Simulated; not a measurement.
System: Al₂O₃, space group R3m (No. 160).

Starting cell:
```
CELL_PARAMETERS angstrom
1.50139 0.86683 5.78003
-1.50139 0.86683 5.78003
0.00000 -1.73366 5.78003
ATOMIC_POSITIONS crystal
Al 0.80695 0.80695 0.80695
Al 0.30668 0.30668 0.30668
O 0.97195 0.97195 0.97195
O 0.41787 0.41787 0.41787
O 0.19355 0.19355 0.19355
```

Displacement pattern for amplitude 1 (x, y, z for each atom, in the order of the cell):
```json
{"atom": "Al1", "x": "0.00", "y": "1.00", "z": "0.00"}
{"atom": "Al2", "x": "0.00", "y": "-0.86", "z": "0.00"}
{"atom": "O3", "x": "0.00", "y": "-0.81", "z": "0.00"}
{"atom": "O4", "x": "0.00", "y": "0.23", "z": "0.00"}
{"atom": "O5", "x": "0.00", "y": "0.35", "z": "0.00"}
```

Computed with an electronic-structure code: a normal mode of the cell frozen into a crystal at growing amplitude, by plane-wave density functional theory with PAW datasets, free energies less that of the undisturbed cell, pressure positive in compression; scalar-relativistic. Level: r2SCAN, no spin polarisation.

```
       setting                   value
   wave cutoff                  500 eV
        k mesh                12×12×12
   occupations                Gaussian
smearing width                 0.05 eV
       k shift  (0, 0, 0) (mesh steps)
         start                 relaxed
```

Describe the result: the energy change, force along the mode, pressure and gap on the k mesh against mode amplitude. The mode amplitude takes the values −0.300, −0.150, 0.000, 0.075, 0.225 Å.

The energy rises on both sides of the starting structure, which is therefore the lowest of these points. The energy change is 588.4 meV/cell at mode amplitude −0.300 Å and 283.5 meV/cell at 0.225 Å; the lowest computed point is at mode amplitude 0.000 Å (0.0 meV/cell), and no other minimum shows among the points. The force along the mode falls from 4.10 eV/Å at mode amplitude −0.300 Å to −2.44 eV/Å at 0.225 Å, and changes sign near 0.00 Å. The pressure goes from 4.031 GPa at mode amplitude −0.300 Å to 1.912 GPa at 0.225 Å, not monotonically, with a low of −0.001 GPa at 0.000 Å.

```tsv
mode amplitude, largest move (Å)	energy change (meV/cell)	force along the mode (eV/Å)	pressure (GPa)	gap on the k mesh (eV)
-0.300	588.4	4.10	4.031	4.740
-0.150	140.8	1.92	0.950	4.986
0.000	0.0	0.00	-0.001	5.065
0.075	32.9	-0.87	0.220	5.047
0.225	283.5	-2.44	1.912	4.918
```

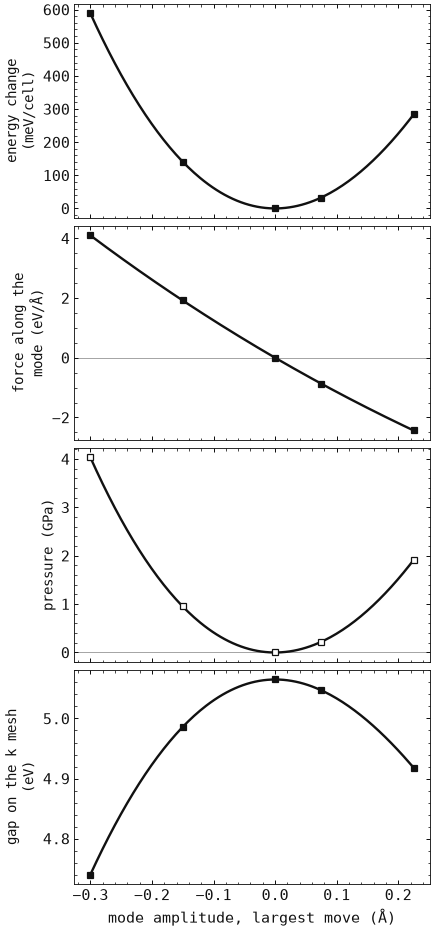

Run times: 5 of the runs behind this (r2SCAN single point; inputs of 5 atoms) took 13 to 44 s of wall time each (median 31 s), on 2 threads of Intel Xeon Platinum 8259CL (Skylake/Cascade Lake). Launch command: `dft run input.yaml --threads 2 --pin off --max-ram 5120MiB --backend cpu --events-out ev --progress --plain --runs-dir out`. The hosts were shared, so the times are rough. The program was a development build.
